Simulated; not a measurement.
```yaml
crystal:
  lattice:
    - [6.57232, -6.57232, 0.00000]
    - [-6.57232, -6.57232, 0.00000]
    - [0.00000, 6.57232, -7.82070]
  atoms:
    - { symbol: Li, position: [0.87500, 0.37500, 0.25000] }
    - { symbol: Li, position: [0.12500, 0.12500, 0.75000] }
    - { symbol: Li, position: [0.37500, 0.87500, 0.25000] }
    - { symbol: Li, position: [0.62500, 0.62500, 0.75000] }
    - { symbol: Li, position: [0.37500, 0.37500, 0.25000] }
    - { symbol: Li, position: [0.62500, 0.12500, 0.75000] }
    - { symbol: Li, position: [0.87500, 0.87500, 0.25000] }
    - { symbol: Li, position: [0.12500, 0.62500, 0.75000] }
    - { symbol: Eu, position: [0.25000, 0.75000, 0.50000] }
    - { symbol: Eu, position: [0.50000, 0.50000, 0.00000] }
    - { symbol: Eu, position: [0.75000, 0.25000, 0.50000] }
    - { symbol: Eu, position: [0.00000, 0.00000, 0.00000] }
    - { symbol: Ge, position: [0.00000, 0.50000, 0.00000] }
    - { symbol: Ge, position: [0.25000, 0.25000, 0.50000] }
    - { symbol: Ge, position: [0.50000, 0.00000, 0.00000] }
    - { symbol: Ge, position: [0.75000, 0.75000, 0.50000] }
    - { symbol: S, position: [0.16790, 0.36520, 0.33580] }
    - { symbol: S, position: [0.41790, 0.11520, 0.83580] }
    - { symbol: S, position: [0.66790, 0.86520, 0.33580] }
    - { symbol: S, position: [0.91790, 0.61520, 0.83580] }
    - { symbol: S, position: [0.88480, 0.58210, 0.16420] }
    - { symbol: S, position: [0.13480, 0.33210, 0.66420] }
    - { symbol: S, position: [0.38480, 0.08210, 0.16420] }
    - { symbol: S, position: [0.63480, 0.83210, 0.66420] }
    - { symbol: S, position: [0.91790, 0.22060, 0.83580] }
    - { symbol: S, position: [0.16790, 0.97060, 0.33580] }
    - { symbol: S, position: [0.41790, 0.72060, 0.83580] }
    - { symbol: S, position: [0.66790, 0.47060, 0.33580] }
    - { symbol: S, position: [0.27940, 0.58210, 0.16420] }
    - { symbol: S, position: [0.52940, 0.33210, 0.66420] }
    - { symbol: S, position: [0.77940, 0.08210, 0.16420] }
    - { symbol: S, position: [0.02940, 0.83210, 0.66420] }
```

Space group I-42m; Hubbard U of 6 eV on Eu f only; spin-polarised.

The calculation used DFT PBE+U, scalar-relativistic, plane waves, PAW.

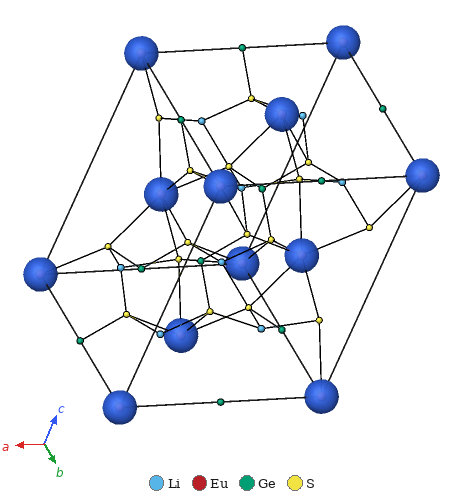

Li$_{2}$EuGeS$_{4}$. Isosurfaces of the spin density at +0.8 (blue) and −0.8 e/Å³ (red), seen at an oblique angle. Sticks mark near contacts.

The density is the valence pseudo-density of a PAW calculation; it isn't the true density close to the nuclei.

Where is the spin, and how is it ordered?

The spin density sits on Eu: +6.9 μB (×4) in one cell of 32 atoms: parallel moments (a ferromagnetic arrangement) in this solution. The cell of the calculation (32 atoms) carries 28.0 μB of net spin moment. Only one sign reaches the isovalue.

The PBE+U single point behind this (32 atoms in its input) took 7.4 s on 8 threads of AMD EPYC 9R45 (Zen 5), with a peak memory of 4.1 GiB. Launch command: `dft run input.yaml --threads 8 --pin off --max-ram 14336MiB --backend cpu --events-out ev --progress --plain --runs-dir out`. The host was shared, and the program was a development build.
